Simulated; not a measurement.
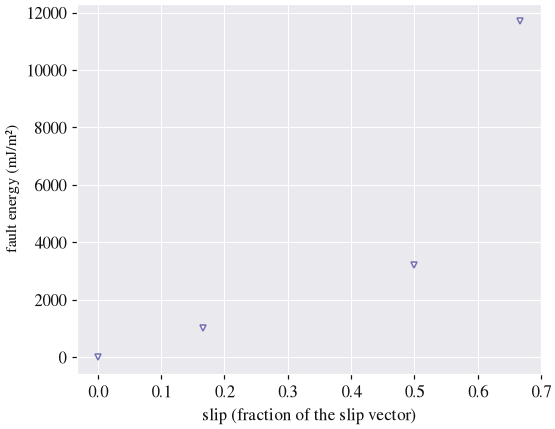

The plot gives the computed fault energy against slip for Si₂Ni, space group Fm-3m (No. 225).

Structure:
```yaml
crystal:
  lattice:
    - [2.69570, -2.69570, 0.00000]
    - [2.69570, 0.00000, -2.69570]
    - [5.39141, 5.39141, 5.39141]
  atoms:
    - { symbol: Si, position: [0.66667, 0.66667, 0.41668] }
    - { symbol: Si, position: [0.00000, 0.00000, 0.08335] }
    - { symbol: Si, position: [0.33333, 0.33333, 0.75002] }
    - { symbol: Si, position: [0.66667, 0.66667, 0.91668] }
    - { symbol: Si, position: [0.00000, 0.00000, 0.58335] }
    - { symbol: Si, position: [0.33333, 0.33333, 0.25002] }
    - { symbol: Ni, position: [0.33333, 0.33333, 0.50002] }
    - { symbol: Ni, position: [0.66667, 0.66667, 0.16668] }
    - { symbol: Ni, position: [0.00000, 0.00000, 0.83335] }
```

Method: rigid slide of a crystal across a plane by tilting cell vector c, one fault a cell, unrelaxed, by plane-wave density functional theory with PAW datasets, free energies less that of the undisturbed cell; scalar-relativistic. Level: PBEsol, no spin polarisation.

| setting | value |
| --- | --- |
| wave cutoff | 420 eV |
| k mesh | 14×14×5 |
| occupations | Gaussian |
| smearing width | 0.15 eV |
| k shift | (0, 0, 0) (mesh steps) |
| start | relaxed |
| height of the cut | 0 (fraction of cell vector c) |
| slip vector | (1, 1) (multiples of cell vectors a and b) |

The point at slip 0.3333 is left out of the plot. What does the calculation give there?

```tsv
slip (fraction of the slip vector)	fault energy (mJ/m²)
0.3333	2242.5
```

Caveats: no spin polarisation, a magnetic state may lie lower.

Cost: 5 of the runs behind this (PBEsol single point; inputs of 9 atoms) took 15 to 54 s of wall time each (median 51 s), on 2 threads of Arm Neoverse V2 or Intel Xeon Platinum 8259CL (Skylake/Cascade Lake). Launch command: `dft run input.yaml --threads 2 --pin off --max-ram 5120MiB --backend cpu --events-out ev --progress --plain --runs-dir out`. The hosts were shared, and the program was a development build.
